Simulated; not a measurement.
GaN and related structures: several calculations on one system

## 1. Relaxation

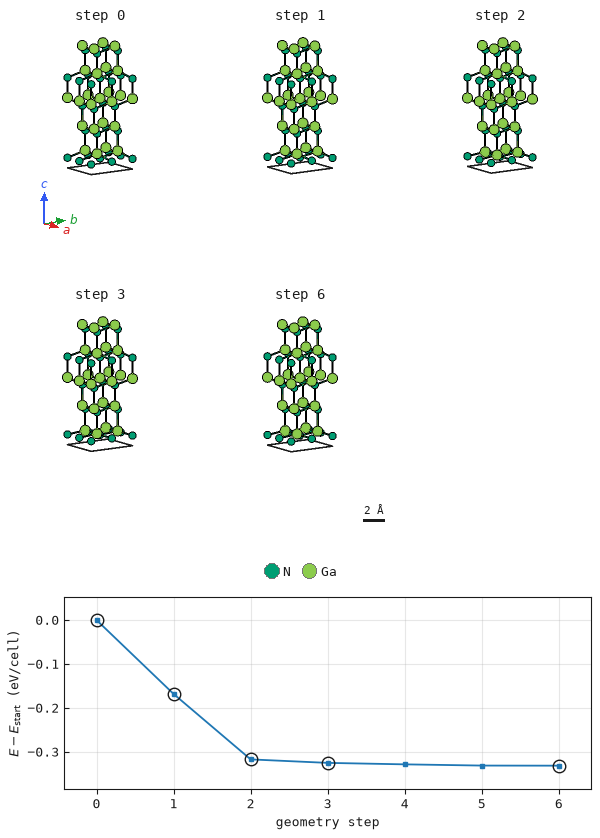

Frames of a relaxation of a slab of composition GaN (cut from the F-43m phase), marked on the history of the run. The picture is a ball-and-stick view of the 2 × 2 repeat of the cell, outlined in the plane, without the vacuum, seen slightly off an axis.

Case: (1 1 1) slab, atoms relaxed. The slab is the (1 1 1) face of GaN.

These are results of DFT PBE, scalar-relativistic, plane waves, PAW, not measurements. Set-up: plane-wave cutoff 420 eV; k-point mesh 9 × 9 × 1; occupations gaussian; smearing width 0.05 eV; no spin polarisation; dipole correction; atoms relaxed in a fixed cell; force threshold 0.02 eV/Å; at most 60 steps.

Q: What happens along the run?

A: An N atom moves most relative to the layer's centre: 0.18 Å along the normal (+c). By element the largest moves are N 0.18 Å, Ga 0.13 Å. The cell stays as it was. Some distances before and after: Ga–N 1.970 → 2.132 Å, Ga–N 1.970 → 2.083 Å, Ga–N 1.970 → 2.059 Å, Ga–N 1.970 → 1.889 Å. Bond angles that change, for instance: N–Ga–N 109.5° → 100.6°, N–Ga–N 109.5° → 116.7°, Ga–N–Ga 109.5° → 116.7°. The energy falls by 0.331 eV per cell of the calculation in 6 geometry steps. The largest force component goes from 2 to 0.0089 eV/Å. From step 0 to 1: an N atom moves most (0.09 Å), energy −0.168 eV per cell of the calculation. From step 1 to 2: a Ga atom moves most (0.11 Å), energy −0.149 eV per cell of the calculation. From step 2 to 3: an N atom moves most (0.08 Å), energy −7.9 meV per cell of the calculation. From step 3 to 6: an N atom moves most (0.04 Å), energy −6.3 meV per cell of the calculation.

```
step  E − E(0), meV/atom  largest force component, eV/Å
   0                0.00                         2.0183
   1              -16.82                         1.3343
   2              -31.72                         0.3365
   3              -32.51                         0.1253
   4              -32.85                         0.1357
   5              -33.12                         0.0515
   6              -33.14                         0.0089
```

## 2. Relaxation

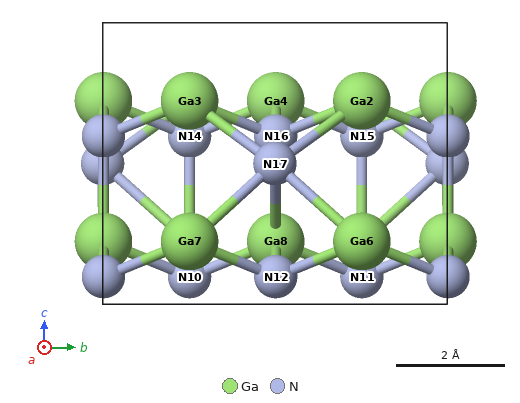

This is the input geometry for a relaxation of a defect cell of composition Ga8N9. A ball-and-stick model of the larger cell on standard axes (2 times the calculation's cell) (origin shifted), seen along the a axis.

Case: N interstitial, charge +0, atoms relaxed.

All numbers below come from DFT PBE, scalar-relativistic, plane waves, PAW.

Input file:
```yaml
crystal:
  lattice:
    - [0.0, 4.5484769755, -4.5484769755]
    - [4.5484769755, 4.5484769755, 0.0]
    - [4.5484769755, 0.0, -4.5484769755]
  atoms:
    - { symbol: Ga, position: [0.0, 0.0, 0.5] }
    - { symbol: Ga, position: [0.0, 0.5, 0.5] }
    - { symbol: Ga, position: [0.5, 0.0, 0.5] }
    - { symbol: Ga, position: [0.5, 0.5, 0.5] }
    - { symbol: Ga, position: [0.0, 0.0, 1.0] }
    - { symbol: Ga, position: [0.0, 0.5, 1.0] }
    - { symbol: Ga, position: [0.5, 0.0, 1.0] }
    - { symbol: Ga, position: [0.5, 0.5, 1.0] }
    - { symbol: "N", position: [0.125, 0.125, 0.125] }
    - { symbol: "N", position: [0.125, 0.625, 0.125] }
    - { symbol: "N", position: [0.625, 0.125, 0.125] }
    - { symbol: "N", position: [0.625, 0.625, 0.125] }
    - { symbol: "N", position: [0.125, 0.125, 0.625] }
    - { symbol: "N", position: [0.125, 0.625, 0.625] }
    - { symbol: "N", position: [0.625, 0.125, 0.625] }
    - { symbol: "N", position: [0.625, 0.625, 0.625] }
    - { symbol: "N", position: [0.7647730668, 0.7696183742, 0.7228790185], spin: 1.0 }
basis:
  ecutwfc: 420
  xc_grid: 2
kpoints:
  mp_grid: { grid: [3, 3, 3], shift: [0.0, 0.0, 0.0] }
hamiltonian:
  xc: pbe
scf:
  occupations: { method: gaussian, width: 0.02 }
output:
  forces: true
  stress: false
  eigenvalues: true
  populations: true
  write_density: true
  write_potential: true
  elf: true
  volumetric_format: npy
magnetization:
  spin_polarized: true
relax:
  adjacent_minimum: "off"
  f_tol: 0.02
  max_steps: 60
```

Launched with:
```bash
dft run input.yaml --threads 4 --pin off --max-ram 10240MiB --backend cpu --events-out ev --progress --plain --runs-dir out
```

**What does the optimiser find from here?**

The energy falls by 3.980 eV per cell of the calculation in 13 accepted moves (17 points after the start). Largest force component: 2.4 eV/Å at the start, 0.016 eV/Å at the end. The line search rejected the trial steps at points 9, 13, 14, 16 of the run, counted from 0. N17 moves most: 1.27 Å along [2 −3 3]. By element the largest moves are N 1.27 Å, Ga 0.28 Å. The lattice vectors keep their values. Near-neighbour distances that change, for instance: Ga6–N17 2.336 → 3.425 Å, Ga8–N17 2.432 → 3.463 Å, Ga2–N17 2.246 → 3.111 Å, Ga1–N15 1.970 → 2.770 Å. New bonds form, among them: N15–N17 (1.87 → 1.34 Å). Bonds break, among them: Ga1–N15 (1.97 → 2.77 Å), Ga2–N17 (2.25 → 3.11 Å), Ga6–N17 (2.34 → 3.43 Å). Among the angles between lasting bonds that change: Ga1–N17–Ga3 95.5° → 140.1°, N16–Ga3–N17 57.0° → 94.0°, N14–Ga1–N17 55.2° → 90.7°. Cost: 4.7 min on 4 threads of Intel(R) Xeon(R) 6975P-C (Granite Rapids) (shared host), peak memory 0.95 GiB.

Step by step:

```
step  E − E(0), meV/atom  largest force component, eV/Å      note
   0                0.00                         2.4005          
   1              -43.83                         2.9935          
   2              -86.23                         1.2559          
   3             -109.94                         1.7517          
   4             -151.10                         1.8368          
   5             -191.75                         1.1402          
   6             -215.68                         1.3317          
   7             -231.15                         0.4496          
   8             -232.68                         0.3732          
   9             -232.24                         0.1965  rejected
  10             -233.73                         0.2149          
  11             -233.97                         0.2041          
  12             -234.01                         0.0800          
  13             -233.41                         0.2630  rejected
  14             -233.97                         0.1176  rejected
  15             -234.06                         0.0727          
  16             -234.04                         0.0908  rejected
  17             -234.09                         0.0161
```

After the run, drawn alike:

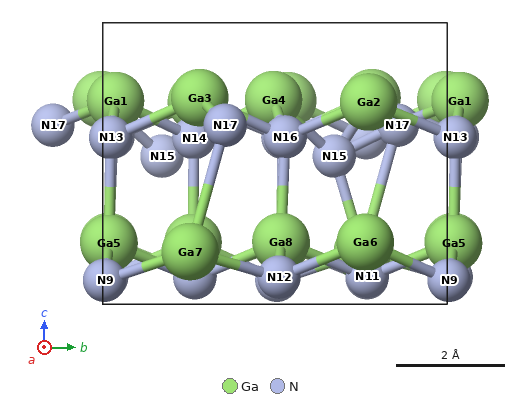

Limits of the set-up: the periodic images lie only 6.4 Å apart, so the values are limited by the cell's size.

## 3. A change

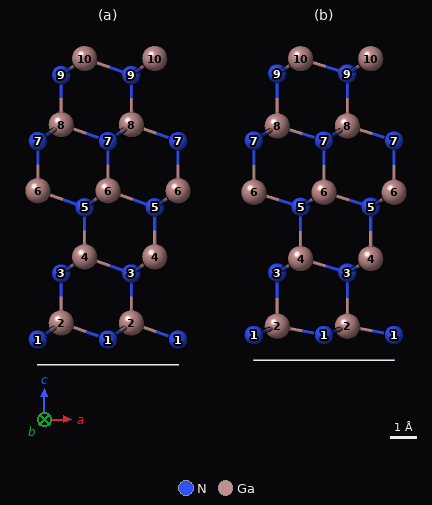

Left: a (1 1 1) slab of GaN as cut from the relaxed bulk. Right: the same structure after one change, at the same scale. A ball-and-stick model of the 2 × 2 repeat of the cell, outlined in the plane, without the vacuum, seen along the b axis.

All numbers below come from an electronic-structure code, DFT PBE, scalar-relativistic, plane waves, PAW. Set-up: plane-wave cutoff 420 eV; occupations gaussian; no spin polarisation. The k-mesh is chosen for each cell (10×10×10, 9×9×1). Smearing widths differ between the runs.

The atoms of the slab are relaxed at the bulk's in-plane cell.

**How do the computed properties respond?**

The surface energy (mean of the two faces) falls from 3.10 to 2.81 J/m². The top spacing, between the Ga and N planes, goes from 0.66 to 0.59 Å (−10.1 %), the bottom one (N to Ga) from 0.66 to 0.35 Å (−47.2 %). The lattice vectors keep their values. The atom that moves furthest relative to the layer's centre is N1 (0.18 Å along the normal (+c)). Largest moves by element: N 0.18 Å, Ga 0.13 Å. Some distances before and after: Ga–N 1.970 → 1.889 to 2.132 Å.

## 4. Path

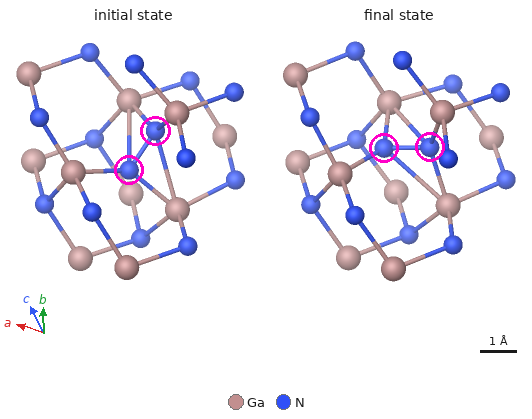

The two relaxed end points of a path for a defect cell of composition Ga₈N₉ (17 atoms in the cell). A ball-and-stick model of the atoms within 4.0 Å of the middle of the path, seen from a free direction. The atoms that move most are ringed. Bonds to atoms that aren't drawn are left out.

Method: DFT PBE, scalar-relativistic, plane waves, PAW.

The input:
```yaml
crystal:
  lattice:
    - [0.0, 4.5484769755, -4.5484769755]
    - [4.5484769755, 4.5484769755, 0.0]
    - [4.5484769755, 0.0, -4.5484769755]
  atoms:
    - { symbol: Ga, position: [0.0290215121, -0.0115083062, 0.4956922159] }
    - { symbol: Ga, position: [0.0063768119, 0.4963838521, 0.5004463896] }
    - { symbol: Ga, position: [0.5033916537, -0.0261302044, 0.4850818181] }
    - { symbol: Ga, position: [0.4847149053, 0.5268777109, 0.49201857] }
    - { symbol: Ga, position: [0.002013196, -0.000874037, 1.0028281731] }
    - { symbol: Ga, position: [-0.0041013526, 0.5052850048, 0.9993236504] }
    - { symbol: Ga, position: [0.4754636798, 0.0015540551, 1.0322620806] }
    - { symbol: Ga, position: [0.4995208531, 0.4987775901, 0.9967342413] }
    - { symbol: "N", position: [0.1090226807, 0.1322090649, 0.1344127796] }
    - { symbol: "N", position: [0.1254791469, 0.6247421173, 0.1253555211] }
    - { symbol: "N", position: [0.6278774253, 0.1252578827, 0.1199543599] }
    - { symbol: "N", position: [0.619153473, 0.629624392, 0.1230581132] }
    - { symbol: "N", position: [0.1320894364, 0.1198470969, 0.6265004865] }
    - { symbol: "N", position: [0.1211957366, 0.6259033238, 0.6275805071] }
    - { symbol: "N", position: [0.5046857452, 0.1943029752, 0.6928789275], spin: 0.21 }
    - { symbol: "N", position: [0.632799773, 0.6071247419, 0.6246444789] }
    - { symbol: "N", position: [0.6987220116, 1.0218309618, 0.5831188686], spin: 0.26 }
basis:
  ecutwfc: 420
  xc_grid: 2
kpoints:
  mp_grid: { grid: [3, 3, 3], shift: [0.0, 0.0, 0.0] }
hamiltonian:
  xc: pbe
scf:
  occupations: { method: gaussian, width: 0.02 }
output:
  forces: true
magnetization:
  spin_polarized: true
neb:
  images: 5
  f_tol: 0.05
  max_iterations: 70
  order_check: false
  final_atoms:
    - { symbol: Ga, position: [0.0290215121, -0.0115083062, 0.4867945782] }
    - { symbol: Ga, position: [-0.0041013526, 0.5052850048, 0.4994926975] }
    - { symbol: Ga, position: [0.4754636798, 0.0015540551, 0.4907201846] }
    - { symbol: Ga, position: [0.4847149053, 0.5268777109, 0.4963888139] }
    - { symbol: Ga, position: [0.002013196, -0.000874037, 0.996032668] }
    - { symbol: Ga, position: [0.0063768119, 0.4963838521, 0.9967929464] }
    - { symbol: Ga, position: [0.5033916537, -0.0261302044, 1.0376567326] }
    - { symbol: Ga, position: [0.4995208531, 0.4987775901, 1.0049673156] }
    - { symbol: "N", position: [0.1320894364, 0.1198470969, 0.1215629802] }
    - { symbol: "N", position: [0.1254791469, 0.6247421173, 0.1244232147] }
    - { symbol: "N", position: [0.6278774253, 0.1252578827, 0.1269103321] }
    - { symbol: "N", position: [0.632799773, 0.6071247419, 0.1354310062] }
    - { symbol: "N", position: [0.1090226807, 0.1322090649, 0.6243554747] }
    - { symbol: "N", position: [0.1211957366, 0.6259033238, 0.6253204324] }
    - { symbol: "N", position: [0.5046857452, 0.1943029752, 0.6081323521] }
    - { symbol: "N", position: [0.619153473, 0.629624392, 0.6281640218] }
    - { symbol: "N", position: [0.6987220116, 1.0218309618, 0.696328158] }
```

Command:
```bash
dft run input.yaml --threads 4 --pin off --max-ram 10240MiB --backend cpu --events-out ev --progress --plain --runs-dir out
```

Q: What barrier does the band find between them, and by what path?

A: The barrier is about 0.085 eV in both directions, with image 3 at the top; the ends have the same energy. An N atom travels furthest, 0.73 Å from end to end, along +c, on a path that bends up to 0.18 Å away from the straight line. It doesn't move alone: N (0.55 Å) moves with it. The band converged in 7 iterations. The largest component of the band force went from 7.8 to 0.031 eV/Å. The climbing image converged on the top of the path. Its curvatures weren't checked.

Energies of the converged images:

```
image  path (Å)  E (eV)
    0      0.00   0.000
    1      0.20   0.022
    2      0.40   0.069
    3      0.60   0.085
    4      0.79   0.069
    5      0.99   0.022
    6      1.19   0.000
```

The geometry at the top of the path:

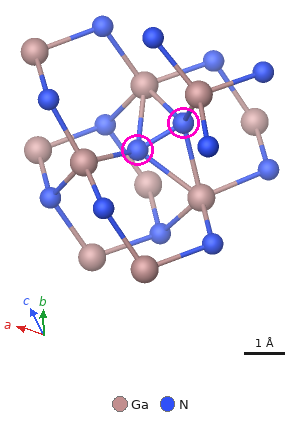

Limits of the set-up: the periodic images lie only 6.4 Å apart, so the values are limited by the cell's size.

The run took 6.4 min on 4 threads of Intel(R) Xeon(R) 6975P-C (Granite Rapids), with other jobs on the host, peak memory 2.7 GiB.
